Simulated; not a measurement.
# Calculations on LiVO2

## 1. Relaxation

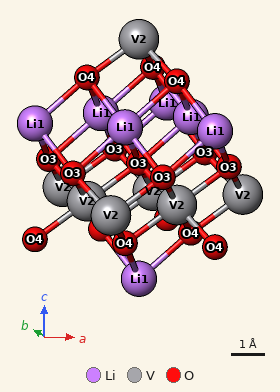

Starting structure of solid LiVO₂ (set up in R-3m). The picture is a ball-and-stick view of the atoms within 4.2 Å of the atom that moves most (axes of the conventional cell (3 times the calculation's cell)), seen slightly off an axis. Lengths and directions refer to the drawn axes.

Case: the database's cell, atoms relaxed.

These are results of DFT PBEsol, scalar-relativistic, plane waves, PAW, not measurements.

The input:
```yaml
crystal:
  lattice:
    - [1.41865, 0.8190579594, 4.9244666667]
    - [-1.41865, 0.8190579594, 4.9244666667]
    - [0.0, -1.6381159188, 4.9244666667]
  atoms:
    - { symbol: Li, position: [0.0, 0.0, 0.0] }
    - { symbol: V, position: [0.5, 0.5, 0.5] }
    - { symbol: O, position: [0.2418, 0.2418, 0.2418] }
    - { symbol: O, position: [0.7582, 0.7582, 0.7582] }
basis:
  ecutwfc: 420
kpoints:
  mp_grid: { grid: [18, 18, 18] }
hamiltonian:
  xc: pbesol
scf:
  occupations: { method: gaussian, width: 0.1 }
output:
  forces: true
  stress: true
  eigenvalues: true
  write_density: true
  write_potential: true
  elf: true
  volumetric_format: npy
relax:
  adjacent_minimum: "off"
  f_tol: 0.01
  max_steps: 40
```

Run as
```bash
dft run input.yaml --threads 1 --pin off --max-ram 2560MiB --backend cpu --events-out ev --progress --plain --runs-dir out
```

**Predict the outcome.**

Over 2 accepted moves (3 points after the start) the energy falls by 15.1 meV per atom. Largest force component: 1.1 eV/Å at the start, 0.0068 eV/Å at the end. 1 step only repeated the SCF at the same geometry. The largest moves, 0.053 Å, are those of O3 and O4. O3 goes along +c. V and Li stay in place. The lattice vectors keep their values. Among the contacts that change: Li1–O3 2.124 → 2.091 Å, V2–O3 1.979 → 2.009 Å. Bond angles that change, for instance: Li1–O4–V2 174.6° → 177.0°. The space group stays R-3m (No. 166).

Step by step:

```
step  E − E(0), meV/atom  largest force component, eV/Å                         note
   0                0.00                         1.1404                             
   1              -12.90                         0.4338                             
   2              -15.15                         0.0068                             
   3              -15.15                         0.0068  same geometry, SCF repeated
```

The end point in the same view:

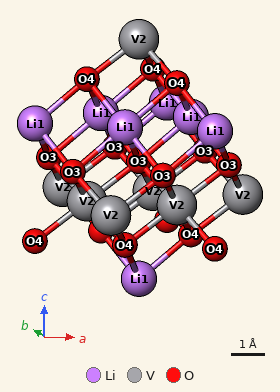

## 2. Relaxation

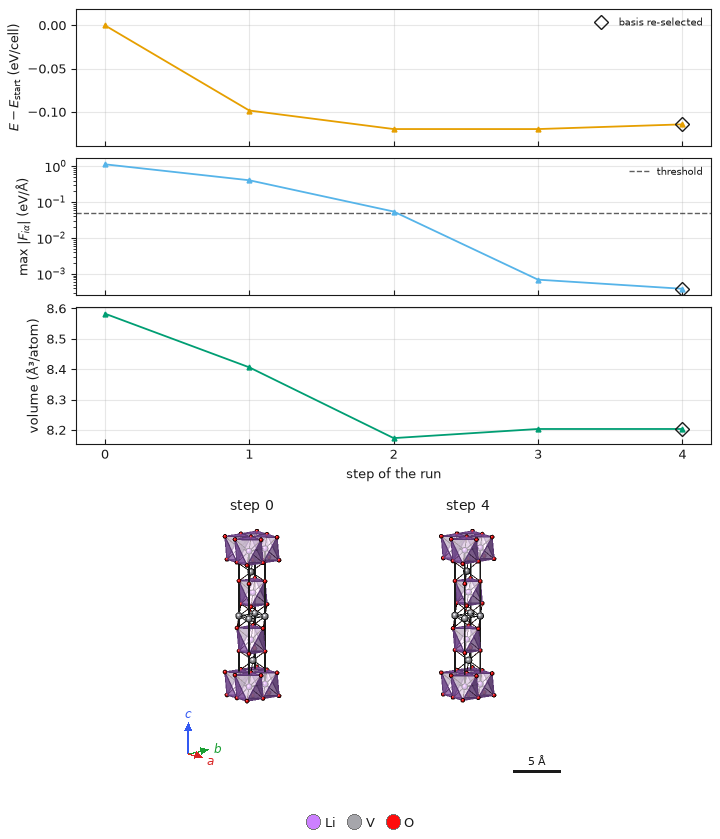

First and last geometry of a relaxation of crystalline LiVO2 (set up in R-3m) (coarse preliminary run), with the history of the run. Style: polyhedral. Shown: the conventional cell (3 times the calculation's cell), slightly off an axis. Lengths and directions refer to the drawn axes.

All numbers below come from an electronic-structure code, DFT PBEsol, scalar-relativistic, plane waves, PAW. Set-up: plane-wave cutoff 420 eV; k-point mesh 12 × 12 × 12; occupations gaussian; smearing width 0.1 eV; collinear spin; cell and atoms relaxed; force threshold 0.05 eV/Å; at most 80 steps.

### Did the run converge, and what did it change?

It converged. The largest moves relative to the cell, 0.074 Å, are those of O atoms. Li and V stay in place. Cell: a = b 2.837 → 2.766 Å (−2.5 %), c 14.773 → 14.861 Å (+0.6 %). Volume −4.4 %. Among the contacts that change: Li–O 2.124 → 2.050 Å, V–V 2.837 → 2.766 Å, O–V 1.979 → 1.992 Å. Bond angles that change, for instance: V–O–V 91.6° → 87.9°, Li–O–V 174.6° → 177.9°. The space group stays R-3m (No. 166). After 3 accepted moves (4 points after the start) the energy has fallen by 0.114 eV per cell of the calculation. Largest force component: 1.1 eV/Å at the start, 0.00038 eV/Å at the end. The pressure goes from −1.01 to −0.29 GPa. The SCF was repeated once at an unchanged geometry on a basis and grid sized afresh for the cell, which shifted the energy by 5.4 meV per cell of the calculation at most. The program noted that the starting moments weren't kept.

## 3. A change

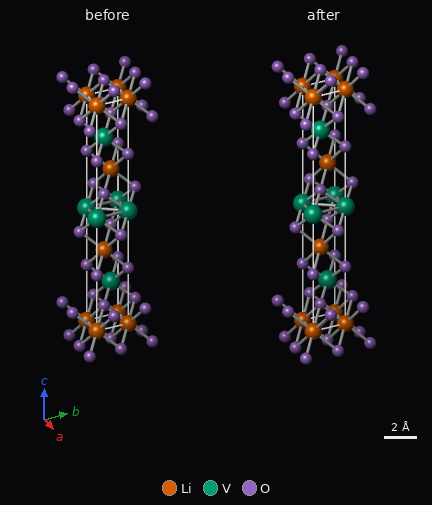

Left: crystalline LiVO₂ (set up in R-3m). Right: the same structure after one change, at the same scale. A ball-and-stick model of the conventional cell (3 times the calculation's cell), seen slightly off an axis. Lengths and directions refer to the drawn axes.

Method: DFT PBEsol, scalar-relativistic, plane waves, PAW. Set-up: plane-wave cutoff 420 eV; k-point mesh 18 × 18 × 18; occupations gaussian; smearing width 0.1 eV; no spin polarisation.

What was changed?

The volume is changed by +10.0 %. The cell's shape and the atoms are relaxed at that volume.

What does the change do?

It costs 33.5 meV per atom. The pressure goes from 0.0 to −12.0 GPa. Cell: a = b 2.762 → 2.841 Å (+2.9 %), c 14.877 → 15.461 Å (+3.9 %). Volume +10.0 %. The largest moves relative to the cell, 0.058 Å, are those of O atoms. Li and V stay in place. Among the bonded contacts that change: Li–O 2.049 → 2.153 Å, V–V 2.762 → 2.841 Å, O–V 1.991 → 2.022 Å. The space group stays R-3m (No. 166).

Wall-clock times with 4 atoms in the input: PBEsol relaxation, 3 min; PBEsol fixed-volume relaxation, 3.1 min; PBEsol single point, 3.6 min; PBEsol cell relaxation, 4 min. They ran on one thread of Intel Xeon at 2.5 GHz (Skylake/Cascade Lake). This isn't a like-for-like benchmark. The hosts were shared with other jobs. The program was a development build.
